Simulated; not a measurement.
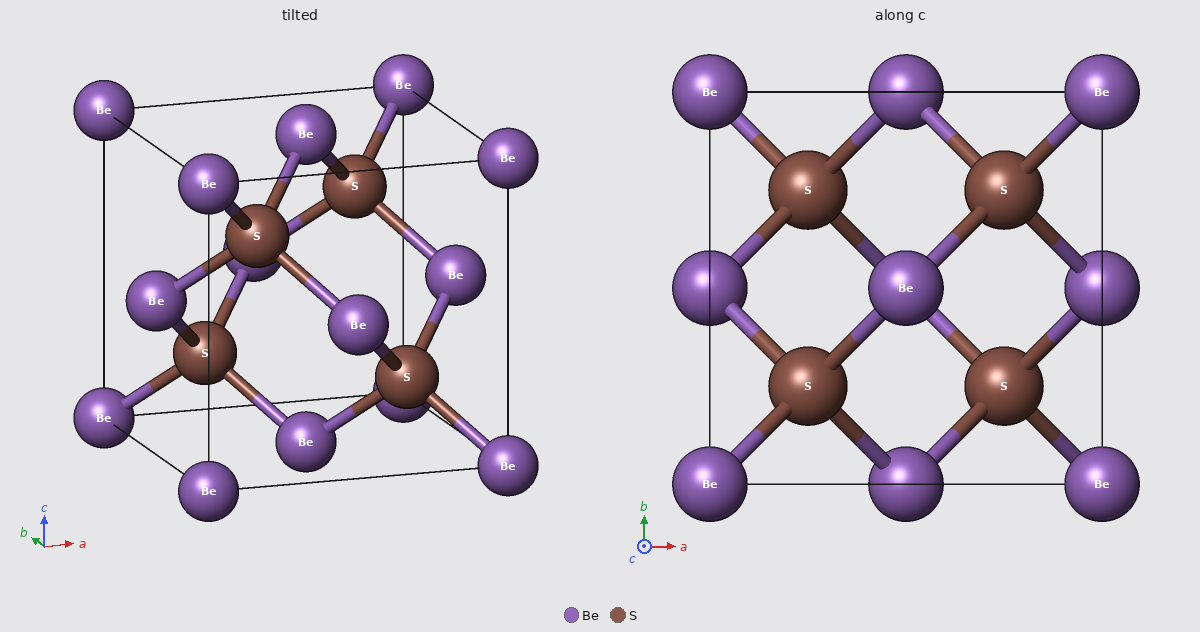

A ball-and-stick rendering, viewed slightly off an axis and along the c axis. Thin lines show the conventional unit cell, with boundary atoms drawn in all their periodic places.

BeS, zinc blende (sphalerite type), space group F-43m (No. 216), a = 4.869 Å, b = 4.869 Å, c = 4.869 Å, α = 90.00°, β = 90.00°, γ = 90.00°. The initial geometry was a structure type filled with these elements by a generator (whether the compound takes this form wasn't checked). Earlier steps of the study may have refined or changed the cell and positions. It was run through an electronic-structure code as a DFT input.

This one geometry was computed with an electronic-structure code (DFT, plane waves, PAW) at three levels of theory: HSE06, PBE and r2SCAN. It was relaxed beforehand with r2SCAN.

> How does the band gap change with the level of theory?

PBE: a gap of 3.13 eV, indirect; r2SCAN: a gap of 3.59 eV, indirect; HSE06: a gap of 4.09 eV, indirect.

> Collect the results in a table.

| level | cutoff (eV) | k-mesh of the run's cell | gap (eV) | pressure (GPa) |
| --- | --- | --- | --- | --- |
| HSE06 | 420 | 4×4×4 | 4.09 | -0.4 |
| PBE | 420 | 6×6×6 | 3.13 | 0.5 |
| r2SCAN | 500 | 6×6×6 | 3.59 | 0.0 |

Gaps are taken on the k-mesh, the band path or extra points of each run.

Wall times with 2 atoms in the input: PBE single point, 0.34 s; r2SCAN single point, 0.68 s; HSE06 single point, 1.9 s. They ran on 4 threads of Arm Neoverse V1. The times give a sense of scale, and aren't a controlled comparison. The hosts were shared, so the times are rough. The program was a development build.
